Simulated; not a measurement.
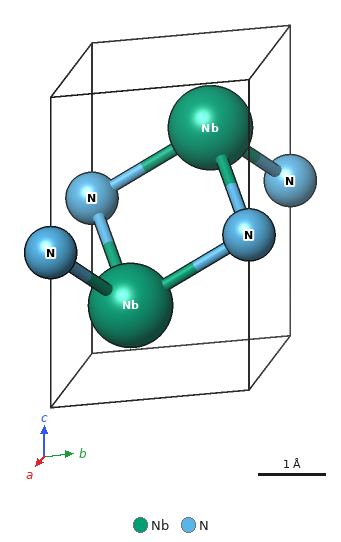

Fig. 1: The structure (ball-and-stick view of the cell of the calculation, seen slightly off an axis). Near neighbours in the crystal (not all of them lie inside the picture): Nb has 3 N at 2.18 Å; N has 6 Nb at 2.18 Å.

Single-point calculation, with input and output: Nb2N

Nb2N (P-3m1, 3 atoms in the cell), computed with DFT PBE, scalar-relativistic, plane waves, PAW, no spin polarisation.

The structure derives from a Materials Project entry. The run did not end well. It belongs to a series of runs on one base structure; here: as before, with the keys of group spin set back to the reference's.

Input file:
```yaml
crystal:
  lattice:
    - [3.1574200603, 0.0, 0.0]
    - [-1.5787100301, 2.7344059826, 0.0]
    - [0.0, 0.0, 4.856693]
  atoms:
    - { symbol: Nb, position: [0.6666666667, 0.3333333333, 0.25242] }
    - { symbol: Nb, position: [0.3333333333, 0.6666666667, 0.74758] }
    - { symbol: "N", position: [0.0, 0.0, 0.5] }
basis:
  ecutwfc: 420
kpoints:
  mp_grid: { kspacing: 0.53 }
hamiltonian:
  xc: pbe
scf:
  occupations: { method: gaussian, width: 0.1 }
  max_iter: 3
output:
  forces: true
  stress: true
  eigenvalues: true
  bader: true
```

Launched with:
```bash
dft run input.yaml --threads 1 --pin off --max-ram 1331MiB --backend cpu --events-out ev --progress --plain --runs-dir out
```

Output:
```
Engine: dft, x86_64-unknown-linux-gnu
Pseudopotentials: kind: paw
Pseudopotential: Nb, paw, valence charge 13, recommended cutoff 420 eV (normal), Nb.paw
Pseudopotential: N, paw, valence charge 5, recommended cutoff 420 eV (normal), N.paw
Functional definition: PBE
  parameter kappa = 0.804
  parameter beta = 0.06672455060314922
  exchange = pbe_x(kappa = kappa, mu = beta*pi^2/3)
  correlation = pbe_c(beta = beta)
Crystal: 3 atoms, lattice volume = 41.931 Å³
Basis set: ecut = 420 eV, 797 PW (Γ), exchange–correlation on 48×48×72 points (8 copies of the dense FFT grid, shifted against one another)
Bands: 20, of which v1, the nominal top of the filled ones, is band 16 counted from 1 (15 counted from 0)
Symmetry: 12 space group operations
Space group: P-3m1 (ITA 164), of the structure as read, at distance tolerance 3.5e-5 Å
k-points: 12 of 75
Non-local potential: Nb, projectors of the file, l = 0: 3, l = 1: 2, l = 2: 2, l = 3: 1
Non-local potential: N, projectors of the file, l = 0: 2, l = 1: 2, l = 2: 1
PAW form: soft (Blöchl's): semilocal exchange-correlation on the pseudo side does not see the compensation charge
PAW one-centre angular grid: Nb, 590 points (default); XC on 64 Gauss nodes
PAW one-centre angular grid: N, 110 points (default); XC on 64 Gauss nodes
Initial density: superposition of atomic densities (neutral atoms: chi_scale 0, normalization atom), corrected by the library's trained network
Initial wavefunctions: pseudopotential atomic-orbital guess
Functional: x = pbe(κ = 0.804, μ = 0.2195149727645171), c = pbe(β = 0.06672455060314922)
SCF iter   1: F=—  HF=-9490.991474 eV  |F-HF|=—  |Δ(HF+E_count)|=         —  Δρ=5.15e-3  dr2=6.55e-3  ethr=1.77e-3  ⟨swp⟩=4.1  Hψ=2204  notcnv=0
preconditioner: auto → Kerker (q_TF=auto, 2.594 Å⁻¹)  [metal: Δε(μ)=0.052 eV  Ē_g=7.362 eV  σ=0.100 eV  W_gap=0.29  n_scr=10 (ndim 8)  ℏωp=22.2 eV  f_vac=0.000  D(μ)=2.76/eV (n_scr^D=22)]
SCF iter   2: F=—  HF=-9490.991247 eV  |F-HF|=—  |Δ(HF+E_count)|=   2.27e-4  Δρ=2.95e-3  dr2=2.43e-3  ethr=2.11e-5  ⟨swp⟩=3.0  Hψ=1223  notcnv=0
SCF iter   3: F=—  HF=-9490.991251 eV  |F-HF|=—  |Δ(HF+E_count)|=   3.28e-6  Δρ=4.20e-4  dr2=7.93e-5  ethr=7.83e-6  ⟨swp⟩=3.0  Hψ=1301  notcnv=0
Error: did not converge after 3 iterations: dr2 = 7.93e-5 (threshold 1.00e-7), under the density mixer `msr1`, which `scf.mixing.algorithm: auto` chose by the deck's other keys (type `scf.mixing.algorithm: msr1` to keep it); raise `scf.max_iter`, which need not help a stalled SCF, or adjust the mixing (`scf.mixing`) or, under a smearing, its width (`scf.occupations.width`, in either direction: another width is another result); this SCF holds its density and magnetisation to the symmetry operations that it keeps, and cannot end on a state that breaks one of them: if the state sought breaks one, re-run with `crystal.symmetry.detect: false`, without `crystal.symmetry.time_reversal: true`, on a non-collinear deck whose state breaks time reversal, with `crystal.symmetry.time_reversal: false` beside it (there exact exchange or a DFT+U term alone can polarise the run; a magnetic state wants starting moments), where the deck allows it (that run may end on another state, and need not converge either); this run sums exchange and correlation on more points than the dense box has (`basis.xc_grid`), where a deck that converges on the dense box may not converge: try another level (where the key is left out runs that use forces, runs that use the stress, dielectric runs by a finite field, finite-displacement phonons, runs of phonons.displacement_patterns under a GGA or a meta-GGA, phonons by method: dfpt, dielectric runs by the response, runs on support functions, runs on PAW files under a meta-GGA or a hybrid on one, runs at kind: all_electron or under a hybrid on a GGA, runs under a text's formulas of a gradient, and runs on PAW files that evaluate rPW86 or Becke's exchange or LYP's correlation can take a finer level, which can go by the root key accuracy; a number is taken as typed), or, where it is served, `1`, the dense box, on which forces and the stress change with where the atoms sit on the grid; a lower level also moves a field's Born charges, by the response (dielectric, § Limitations, in the input reference) or by a finite field; under a meta-GGA, try another mixer (`scf.mixing.algorithm: anderson` or `broyden`); mind that the stability of the state on which such a run converges can go unchecked at the default of `scf.lower_state_search`; see `basis.xc_grid`, Limitations — the other mixer that `auto` picks from is left to try (`scf.mixing.algorithm: broyden`); it can need more iterations, either can converge an SCF that the other leaves open, and the two can end on different states; the input reference at `scf.mixing.algorithm` says more, and from which start to try it
```

What the run reported:

| quantity | value |
| --- | --- |
| outcome | not converged |
| space group (tolerance 0.01 Å) | P-3m1 (164) |
| hardware | 1 thread of an x86-64 CPU, shared host |
| wall time | 0.64 s |
| peak memory | 0.38 GiB |

What went wrong:

The run did not converge: “did not converge after 3 iterations: dr2 = 7.93e-5 (threshold 1.00e-7), under the density mixer `msr1`, which `scf.mixing.algorithm: auto` chose by the deck's other keys (type `scf.mixing.algorithm: msr1` to keep it) …” Its last values are not results.
